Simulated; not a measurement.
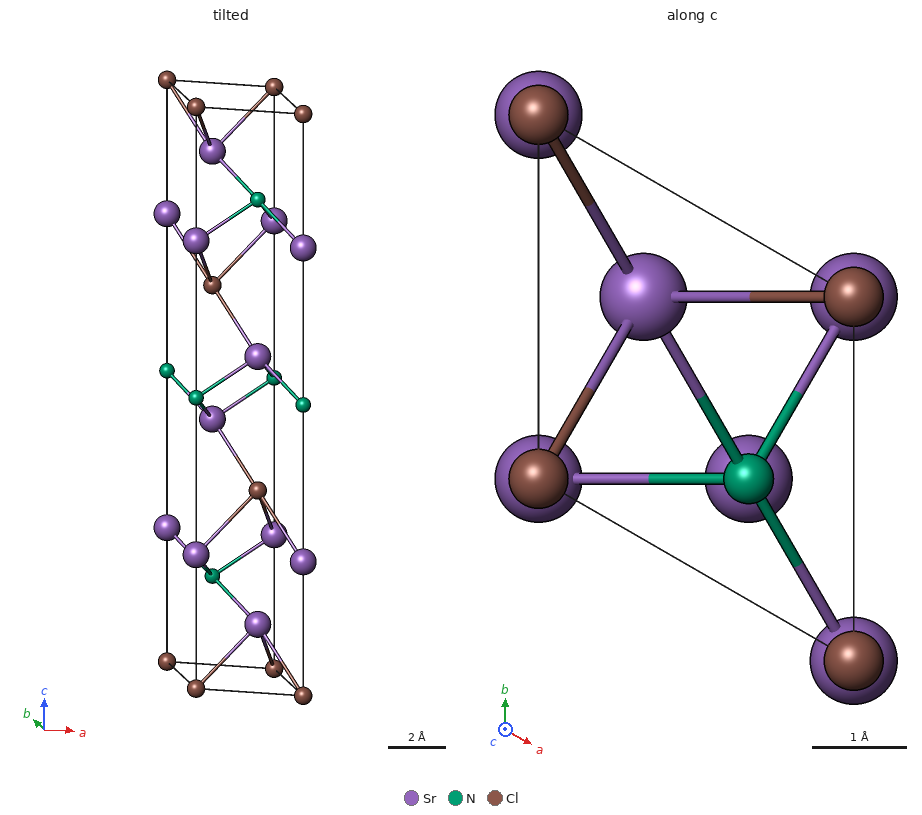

Structure drawing (ball-and-stick), viewed slightly off an axis and along the c axis. The parallelepiped is the conventional unit cell. Cell: a = 3.889 Å, b = 3.889 Å, c = 21.102 Å, α = 90.00°, β = 90.00°, γ = 120.00°.

The formula is Sr₂NCl. It is rhombohedral (trigonal R), space group R-3m (No. 166). Atoms per cell: 12 (6 Sr, 3 N, 3 Cl). Each Sr has three N and three Cl in a distorted octahedral arrangement (about 2.6 Å to N, 3.1 Å to Cl). N is coordinated by six Sr in a distorted octahedral arrangement at about 2.6 Å. The coordination shell of Cl holds six Sr in a distorted octahedral arrangement at about 3.1 Å. The bonds build a three-dimensional framework.

Its origin is a structure as deposited in the Crystallography Open Database. Earlier steps of the study may have refined or changed the cell and positions. The program was used for an electronic-structure calculation on it.

The run behind this (4 atoms in its input) took 5.5 min (wall time) on 2 threads of Arm Neoverse V1, with a peak memory of 0.79 GiB. The host was shared, and the program was a development build.
